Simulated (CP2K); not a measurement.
**Bi: 6 runs along one coordinate**

System: Bi (Im-3m, 1 atom in the cell).
Method: Kohn-Sham DFT of a periodic cell, PBEsol, GTH-PBE with UZH-TZVP basis, no spin polarisation (CP2K 2026.2).

The 6 runs differ only in the geometry, by an even scaling of the cell at fixed fractional positions. The structure derives from a Materials Project entry.

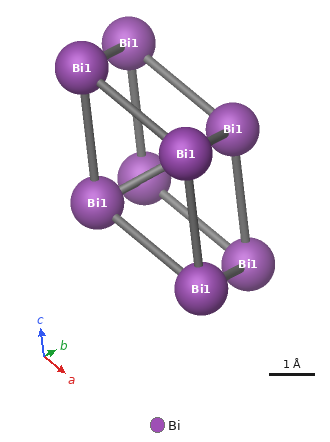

Figure 1. The structure of run 4 (ball-and-stick view of the cell of the calculation, seen slightly off an axis; atoms are numbered from 1 in the order of the input).

### Input of run 4
```
&GLOBAL
  PROJECT bi_eos
  RUN_TYPE ENERGY_FORCE
  PRINT_LEVEL LOW
&END GLOBAL
&FORCE_EVAL
  METHOD QS
  STRESS_TENSOR ANALYTICAL
  &DFT
    BASIS_SET_FILE_NAME BASIS_MOLOPT_UZH
    POTENTIAL_FILE_NAME POTENTIAL_UZH
    WFN_RESTART_FILE_NAME previous-RESTART.kp
    &MGRID
      CUTOFF 450
      REL_CUTOFF 60
      NGRIDS 5
    &END MGRID
    &QS
      METHOD GPW
      EPS_DEFAULT 1.0E-10
    &END QS
    &KPOINTS
      SCHEME MONKHORST-PACK 9 9 9
      GAMMA_CENTERED T
      SYMMETRY T
      SYMMETRY_BACKEND SPGLIB
    &END KPOINTS
    &SCF
      SCF_GUESS RESTART
      EPS_SCF 1.0E-6
      MAX_SCF 100
      ADDED_MOS 8
      CHOLESKY OFF
      EPS_EIGVAL 1.0E-7
      &DIAGONALIZATION ON
        ALGORITHM STANDARD
      &END DIAGONALIZATION
      &MIXING ON
        METHOD BROYDEN_MIXING
        ALPHA 0.4
        BETA 1.5
        NBUFFER 8
      &END MIXING
      &SMEAR ON
        METHOD FERMI_DIRAC
        ELECTRONIC_TEMPERATURE [K] 116.045
      &END SMEAR
    &END SCF
    &XC
      &XC_FUNCTIONAL
        &GGA_X_PBE_SOL
        &END GGA_X_PBE_SOL
        &GGA_C_PBE_SOL
        &END GGA_C_PBE_SOL
      &END XC_FUNCTIONAL
    &END XC
    &PRINT
      &KPOINTS ON
      &END KPOINTS
      &MULLIKEN ON
      &END MULLIKEN
      &MO ON
        ENERGIES T
        OCCUPATION_NUMBERS T
        &EACH
          QS_SCF 0
        &END EACH
        ADD_LAST NUMERIC
      &END MO
    &END PRINT
  &END DFT
  &SUBSYS
    &CELL
      ABC 3.4546670836 3.4546670836 3.4546670837
      ALPHA_BETA_GAMMA 109.4712206355 109.4712206333 109.4712206338
      PERIODIC XYZ
    &END CELL
    &COORD
      SCALED
      Bi  0.0000000000 0.0000000000 0.0000000000
    &END COORD
    &KIND Bi
      BASIS_SET TZVP-MOLOPT-PBE-GTH-q5
      POTENTIAL GTH-PBE-q5
    &END KIND
    &PRINT
      &ATOMIC_COORDINATES ON
      &END ATOMIC_COORDINATES
      &CELL ON
      &END CELL
    &END PRINT
  &END SUBSYS
  &PRINT
    &FORCES ON
    &END FORCES
    &STRESS_TENSOR ON
    &END STRESS_TENSOR
  &END PRINT
&END FORCE_EVAL
```

Command:
```bash
OMP_NUM_THREADS=2 cp2k.psmp -i bi_eos.inp -o bi_eos.out
```

Lattice vectors (Å) and fractional positions of run 4:
```
   3.454667    0.000000    0.000000
  -1.151556    3.257091    0.000000
  -1.151556   -1.628546    2.820724
Bi  0.000000  0.000000  0.000000
```

Run 2 has the same physical settings and fractional positions; its lattice vectors (Å) are:
```
   3.385555    0.000000    0.000000
  -1.128518    3.191932    0.000000
  -1.128518   -1.595966    2.764294
```

### Results, with one run withheld

```csv
run,volume per atom (Å³),"free energy per atom, from the lowest run given (meV)",pressure (GPa)
1,29.250,25.38,4.13
2,29.872,?,?
3,30.495,4.00,1.60
4,31.739,0.00,−0.64
5,32.362,4.58,−1.70
6,32.984,13.04,−2.64
```

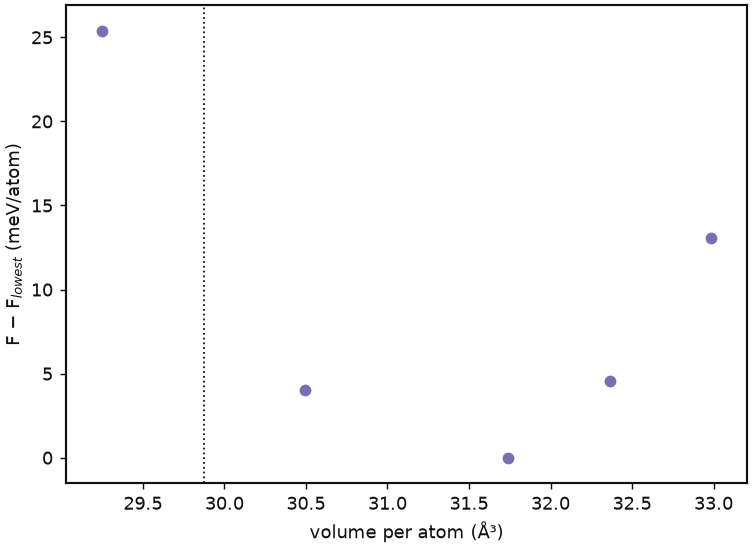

Figure 2. Free energy per atom of the runs given; the dotted line marks run 2.

Fit the runs given and predict run 2.

A cubic polynomial in V^(−2/3) (the Birch–Murnaghan form), fitted to the 5 runs given, misses them by at most 0.07 meV per atom. With x = V^(−2/3) − 0.10065 Å⁻², it reads F = −0.53686 + 420.8 x + 1.203e+06 x² − 2.412e+07 x³ (meV per atom). At run 2 it gives 12.49 meV per atom, and the run itself gives 12.33. The slope of the fit gives a pressure −dF/dV of 2.76 GPa there, and the run prints 2.69 GPa. The two needn't agree exactly: the fit is approximate, and the printed stress carries an error of its own. The fit has its minimum at 31.398 Å³ per atom, where V d²F/dV² gives 55.7 GPa: the bulk modulus at this level, since symmetry fixes the shape and the positions.

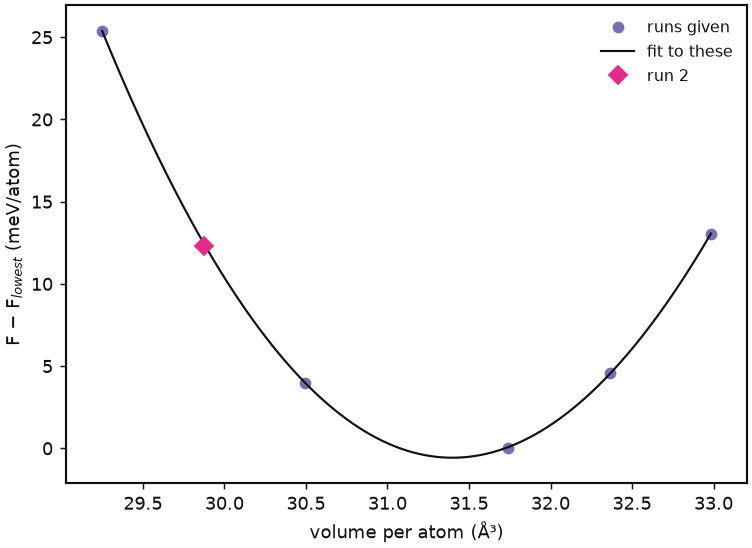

Figure 3. The fit and the withheld run.

### Some lines of the output (run 2)
```
[...]
  Total energy:                                                -5.47425435204087
  Total energy (extrapolated to T->0):                         -5.47424245043964
 MO| E(Fermi):            0.232792 a.u.          6.334593 eV
 MO| Band gap:            0.077172 a.u.          2.099955 eV
 MO| Band gap:            0.129157 a.u.          3.514543 eV
 MO| Band gap:            0.145754 a.u.          3.966174 eV
 MO| Band gap:            0.000000 a.u.          0.000000 eV
 MO| Band gap:            0.224744 a.u.          6.115607 eV
 MO| Band gap:            0.163881 a.u.          4.459426 eV
 MO| Band gap:            0.061929 a.u.          1.685163 eV
 MO| Band gap:            0.018131 a.u.          0.493379 eV
 MO| Band gap:            0.069143 a.u.          1.881485 eV
 MO| Band gap:            0.096418 a.u.          2.623662 eV
 MO| Band gap:            0.134403 a.u.          3.657290 eV
```

Notes: Spin–orbit coupling is left out, which matters for Bi.

Timing: 6 timed runs behind this (PBEsol single point) took 12 to 16 s of wall time each (median 13 s), on 2 threads of Arm Neoverse V1. The hosts were shared with other jobs, which can slow a run.
